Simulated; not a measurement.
# Calculations on TiRh$_{3}$

Part 1: One mode

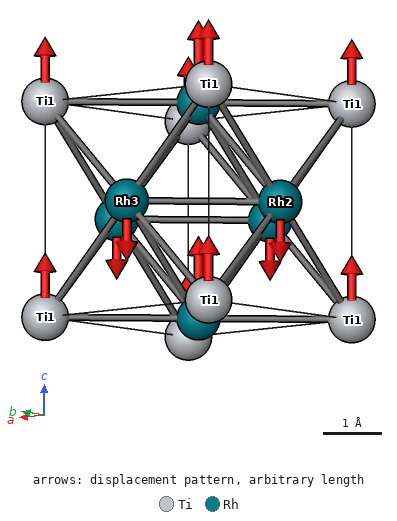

One vibrational mode of crystalline TiRh₃ at the zone centre. Displacements are drawn as red arrows; their common scale and sign are arbitrary. Style: ball-and-stick. Shown: the cell of the calculation, from a free direction.

Method: DFT LDA, scalar-relativistic, plane waves, PAW. (plane-wave cutoff 420 eV; k-point mesh 12 × 12 × 12; occupations fermi dirac; smearing width 0.15 eV; no spin polarisation)

The frequencies depend somewhat on the k-mesh and the smearing.

Q: What mode is this, and where does it lie in the spectrum?

A: This is the T₁u mode (triply degenerate; one member of the set is drawn) at 28.6 meV, the highest optical level, infrared-active by symmetry. All motion is along c; the kinetic energy is shared as Rh 89 %, Ti 11 %. In this calculation the crystal has no gap, so free carriers would screen its infrared response.

Part 2: One mode

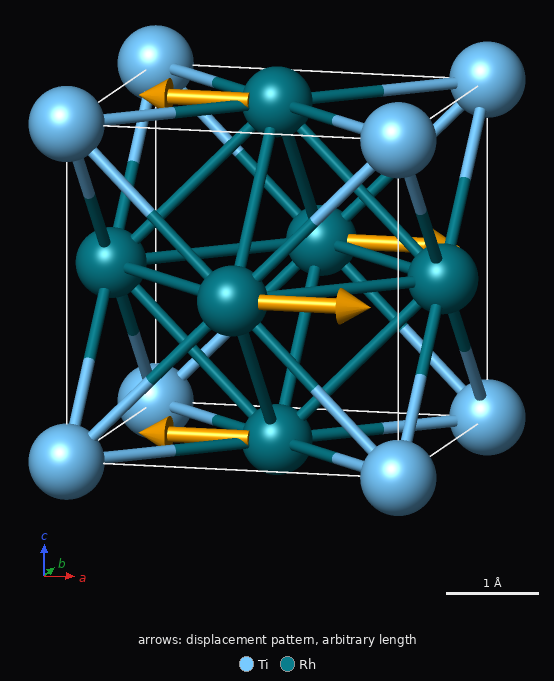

One vibrational mode of solid TiRh3 at 0.98 times its rest volume at the zone centre. Displacements are drawn as orange arrows; their common scale and sign are arbitrary. A ball-and-stick model of the cell of the calculation, seen slightly off an axis.

These are results of an electronic-structure code, DFT LDA, scalar-relativistic, plane waves, PAW, not measurements. (plane-wave cutoff 420 eV; k-point mesh 12 × 12 × 12; occupations fermi dirac; smearing width 0.15 eV; no spin polarisation)

The frequencies depend somewhat on the k-mesh and the smearing.

What mode is this, and where does it lie in the spectrum?

This is the T₂u mode (triply degenerate; one member of the set is drawn) at 182 cm⁻¹, the lowest optical level, silent by symmetry (neither infrared- nor Raman-active). The Ti atoms stay at rest; atoms of one kind move against one another, with no net shift of their sublattice.

Part 3: Softest mode

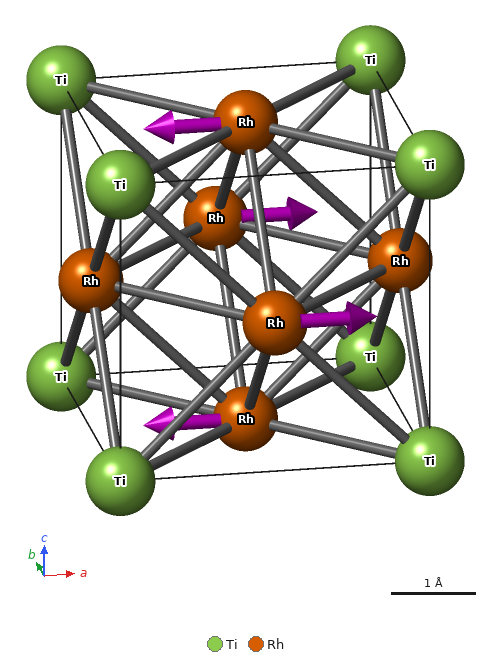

The lowest optical mode of a crystal of TiRh$_{3}$ relaxed at 5 GPa, space group Pm-3m (No. 221), at the zone centre. The purple arrows are the displacements of the atoms (eigenvector over the root of the mass), of arbitrary overall length and sign. Style: ball-and-stick. Shown: the cell of the calculation, from a free direction.

Computed with DFT LDA, scalar-relativistic, plane waves, PAW. Settings: plane-wave cutoff 420 eV; k-point mesh 12 × 12 × 12; occupations fermi dirac; smearing width 0.15 eV; target pressure 5 GPa; no spin polarisation.

The frequencies depend somewhat on the k-mesh and the smearing.

Is the structure stable against all modes at this point?

Yes: this softest mode has a real frequency, and so have all others here. That speaks for this wave vector alone: the rest of the zone isn't judged here. This is the T₂u mode (triply degenerate; one member of the set is drawn) at 180 cm⁻¹, the lowest optical level, silent by symmetry (neither infrared- nor Raman-active). The Ti atoms stay at rest; atoms of one kind move against one another, with no net shift of their sublattice.

Part 4: Softest mode

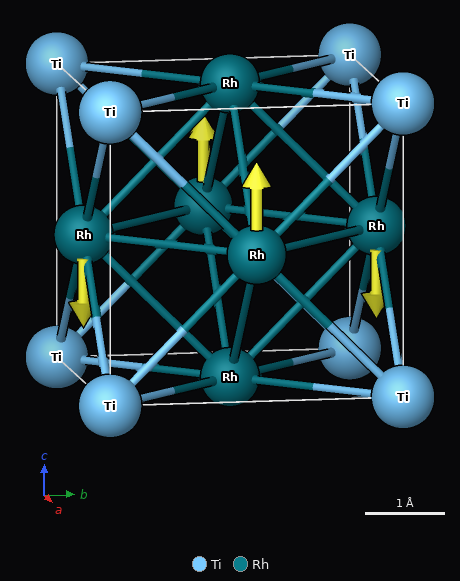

The lowest optical mode of crystalline TiRh$_{3}$ at 1.02 times its rest volume, space group Pm-3m (No. 221), at the zone centre. The yellow arrows are the displacements of the atoms (eigenvector over the root of the mass), of arbitrary overall length and sign. A ball-and-stick model of the cell of the calculation, seen slightly off an axis.

Method: DFT LDA, scalar-relativistic, plane waves, PAW.

The input:
```yaml
crystal:
  lattice:
    - [3.7978790962, 0.0, 0.0]
    - [0.0, 3.7978790962, 0.0]
    - [0.0, 0.0, 3.7978790962]
  atoms:
    - { symbol: Ti, position: [0.0, 0.0, 0.0] }
    - { symbol: Rh, position: [0.0, 0.5, 0.5] }
    - { symbol: Rh, position: [0.5, 0.0, 0.5] }
    - { symbol: Rh, position: [0.5, 0.5, 0.0] }
basis:
  ecutwfc: 420
kpoints:
  mp_grid: { grid: [12, 12, 12] }
hamiltonian:
  xc: lda
scf:
  occupations: { method: fermi_dirac, width: 0.15 }
output:
  eigenvalues: true
phonons:
  method: dfpt
  eigenvectors: true
```

Command:
```bash
dft run input.yaml --threads 1 --pin off --max-ram 3072MiB --backend cpu --events-out ev --progress --plain --runs-dir out
```

The frequencies depend somewhat on the k-mesh and the smearing.

> Is the structure stable against all modes at this point?

Yes: this softest mode has a real frequency, and so have all others here. That speaks for this wave vector alone: the rest of the zone isn't judged here. This is the T₂u mode (triply degenerate; one member of the set is drawn) at 20.6 meV, the lowest optical level, silent by symmetry (neither infrared- nor Raman-active). The Ti atoms stay at rest; atoms of one kind move against one another, with no net shift of their sublattice.

Time and hardware: 4 timed runs behind this (LDA phonon) took 4.4 to 4.9 min of wall time each, on one thread of Arm Neoverse V2. The hosts were shared, and the program was a development build.
